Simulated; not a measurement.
# Calculations on GaP and related structures

Part 1: Relaxation

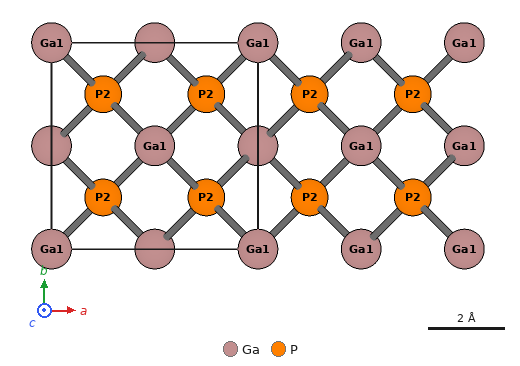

Starting structure of a crystal of GaP (set up in F-43m). The picture is a ball-and-stick view of the conventional cell (4 times the calculation's cell), repeated 2 × 1 × 1 with one cell outlined, seen along the c axis. Lengths and directions refer to the drawn axes.

Method: DFT PBE, scalar-relativistic, plane waves, PAW.

Input
```yaml
crystal:
  lattice:
    - [0.0, 2.72581249, 2.72581249]
    - [2.72581249, 0.0, 2.72581249]
    - [2.72581249, 2.72581249, 0.0]
  atoms:
    - { symbol: Ga, position: [0.0, 0.0, 0.0] }
    - { symbol: P, position: [0.75, 0.75, 0.75] }
basis:
  ecutwfc: 420
kpoints:
  mp_grid: { grid: [8, 8, 8] }
hamiltonian:
  xc: pbe
scf:
  occupations: { method: gaussian, width: 0.02 }
output:
  forces: true
  stress: true
  eigenvalues: true
  write_density: true
  write_potential: true
  elf: true
  volumetric_format: npy
relax:
  adjacent_minimum: "off"
  f_tol: 0.005
  max_steps: 80
  cell: { stress_tol: 0.05 }
```

Run as
```bash
dft run input.yaml --threads 8 --pin off --max-ram 20480MiB --backend cpu --events-out ev --progress --plain --runs-dir out
```

Where does the relaxation end?

Answer. No atom moves by more than 0.005 Å relative to the cell. The volume changes by +3.0 %, with a = b = c 5.452 → 5.505 Å (+1.0 %). Some distances before and after: Ga1–P2 2.361 → 2.384 Å. The space group stays F-43m (No. 216). Over 2 accepted moves (3 points after the start) the energy falls by 9.1 meV per cell of the calculation. All forces vanish by symmetry, so only the cell relaxes. Pressure: 2.45 GPa at the start and 0.04 GPa at the end. The SCF was repeated once at an unchanged geometry on a basis and grid sized afresh for the cell, which shifted the energy by 0.3 meV per cell of the calculation at most. The run took 20 s on 8 threads of Intel(R) Xeon(R) Processor @ 2.50GHz (Skylake/Cascade Lake) (shared host), peak memory 0.4 GiB.

The end point in the same view:

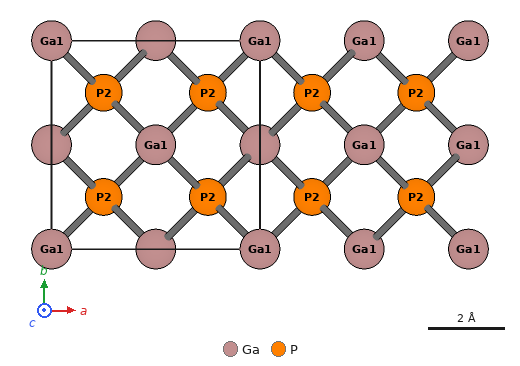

Part 2: Relaxation

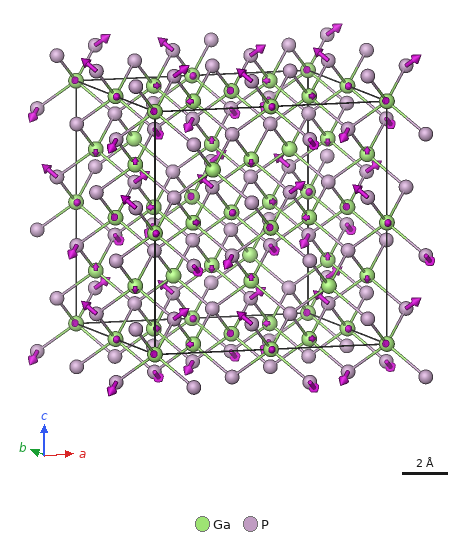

This is a relaxation of a defect cell of composition Ga7P8. The starting structure is drawn; purple arrows show the displacements, 30 times their true length.

Style: ball-and-stick. Shown: the conventional cell (4 times the calculation's cell), slightly off an axis. Lengths and directions refer to the drawn axes.

Case: Ga vacancy (site a), charge +0, atoms relaxed at the host's cell.

Level of theory: DFT PBE, scalar-relativistic, plane waves, PAW. Settings: plane-wave cutoff 420 eV; k-point mesh 3 × 3 × 3; occupations gaussian; smearing width 0.01 eV; collinear spin; atoms relaxed in a fixed cell; force threshold 0.025 eV/Å; at most 45 steps.

### Describe the change and its energy.

The largest moves, 0.032 Å, are those of P atoms. By element the largest moves are P 0.032 Å, Ga 0.012 Å. The cell doesn't change. Near-neighbour distances that change, for instance: Ga–P 2.384 → 2.390 Å. The energy falls by 15.9 meV per cell of the calculation in 1 accepted move (2 points after the start). The largest force component goes from 0.11 to 0.022 eV/Å. 1 step only repeated the SCF at the same geometry.

Limits of the set-up: the periodic images lie only 7.8 Å apart, so the values are limited by the cell's size.

Part 3: Defect

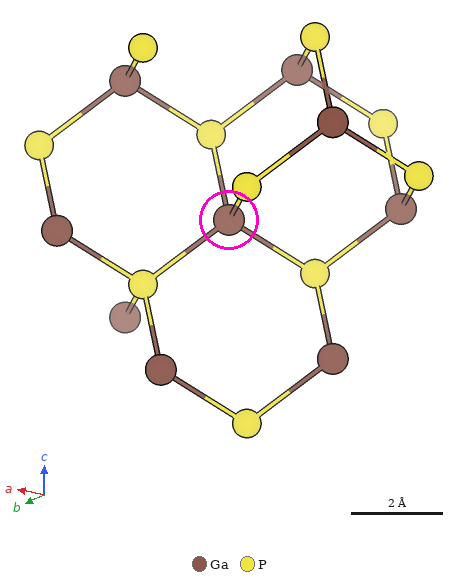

Perfect GaP. The picture is a ball-and-stick view of the atoms within 4.6 Å of one point, in a slice 5.0 Å thick across the line of sight, seen from a free direction.

All numbers below come from an electronic-structure code, DFT PBE, scalar-relativistic, plane waves, PAW. (plane-wave cutoff 420 eV; k-point mesh 3 × 3 × 3; occupations gaussian; smearing width 0.01 eV; no spin polarisation) The cell is small and the k-mesh coarse, so the numbers are rough. A uniform background neutralises the charged cell. The axes drawn are those of the host's conventional cell.

A gallium atom is taken out (a vacancy) at the ringed place, in charge state −1. The supercell has 16 sites, and the atoms are relaxed at the host's cell.

Question: How do the neighbours respond?

Answer: Around the empty Ga site the host had 4 P at 2.38 Å; after relaxation the nearest atoms are 4 P at 2.27 Å. Of the host's atoms, a phosphorus atom moves furthest from its site, by 0.12 Å.

The relaxed defect, seen from the same direction:

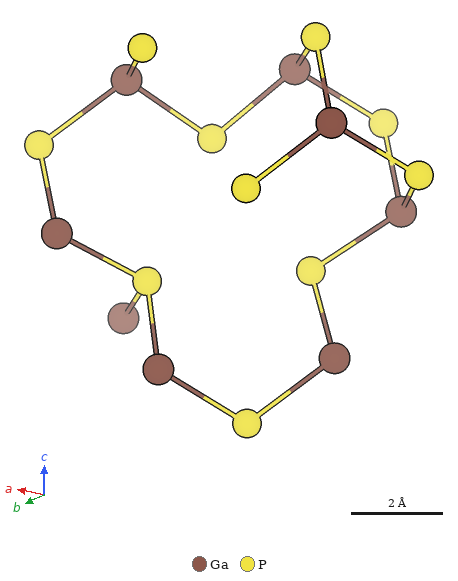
